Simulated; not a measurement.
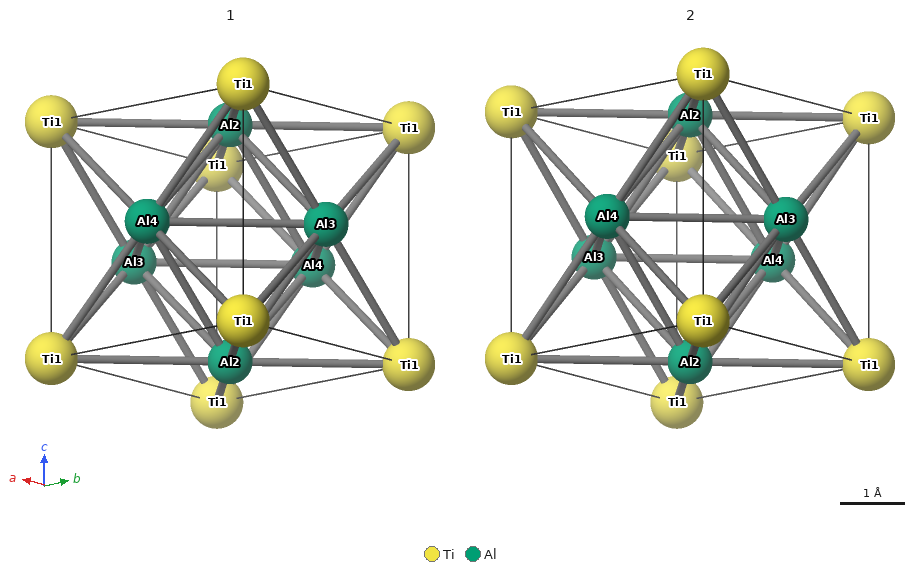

Two geometries of solid TiAl3 (set up in Pm-3m): one is the relaxed structure, the other was perturbed away from it. A ball-and-stick model of the cell of the calculation, seen from a free direction.

Theory: DFT PBE, scalar-relativistic, plane waves, PAW. (plane-wave cutoff 420 eV; k-point mesh 14 × 14 × 14; occupations gaussian; smearing width 0.1 eV; no spin polarisation)

Question: Which one is perturbed?

Answer: Structure 1 is the perturbed one. Strain along c alone, −4.0 %, is applied. Symmetry leaves the atoms no freedom, so this is a single point. The energy rises by 15.8 meV per atom. Pressure: 0.0 GPa before, 4.8 GPa after. The principal stresses (compression positive) are 8.4 GPa along c and 3.0 GPa across it. All forces vanish by symmetry. Near-neighbour distances before and after: Al–Ti 2.814 → 2.758 to 2.814 Å, Al–Al 2.814 → 2.758 to 2.814 Å. The space group (tolerance 0.01 Å) goes from Pm-3m (No. 221) to P4/mmm (No. 123).

Of two of the runs behind this (PBE single point; inputs of 4 atoms), the shorter took 3.5 s of wall time and the longer 7.6 s, on one thread of AMD EPYC 9B14 (Zen 4). The hosts were shared, and the program was a development build.
